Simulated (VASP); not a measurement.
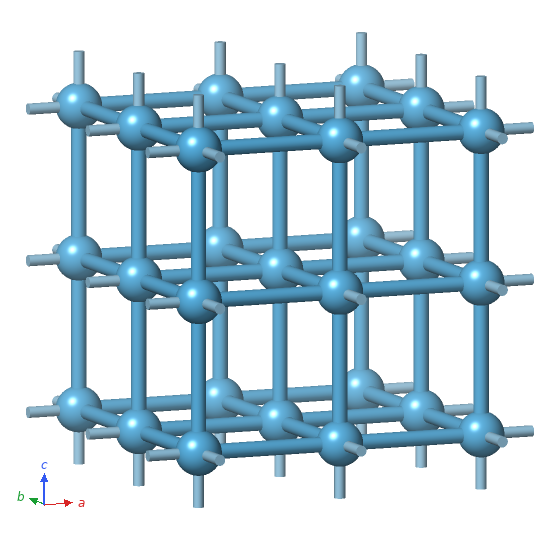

The picture shows a finite piece of the underlying net of a crystal structure, nodes on the atoms' positions. Nodes are coloured by topological kind. Edges to nodes outside the piece are drawn as stubs.

What net is this?

Answer. A uninodal 6-connected, three-periodic net. It is the pcu net, known from NaCl, ReO3 and the B-X framework of perovskite.

Give point symbol and coordination sequence.

Answer. 4¹²·6³, sequence 6, 18, 38, 66, 102.

Origin of the net. InTe (space group Fm-3m, No. 225): coordinates from a relaxation with VASP Kohn-Sham DFT of a periodic cell, LDA, VASP PAW LDA potentials, recommended (VASP). Bonds are taken as In–Te below 3.4 Å. The graph is simplified in the usual way: terminal and isolated atoms are pruned, two-connected atoms become edges. Te and In are 6-connected nodes.

Time and hardware: the LDA cell relaxation behind this (2 atoms in its input) took 39 s of wall time on one MPI rank of Intel Xeon Platinum 8488C (Sapphire Rapids). Launch command: `mpirun -np 1 vasp_std > vasp.out`. The host was shared with other jobs, which can slow a run.
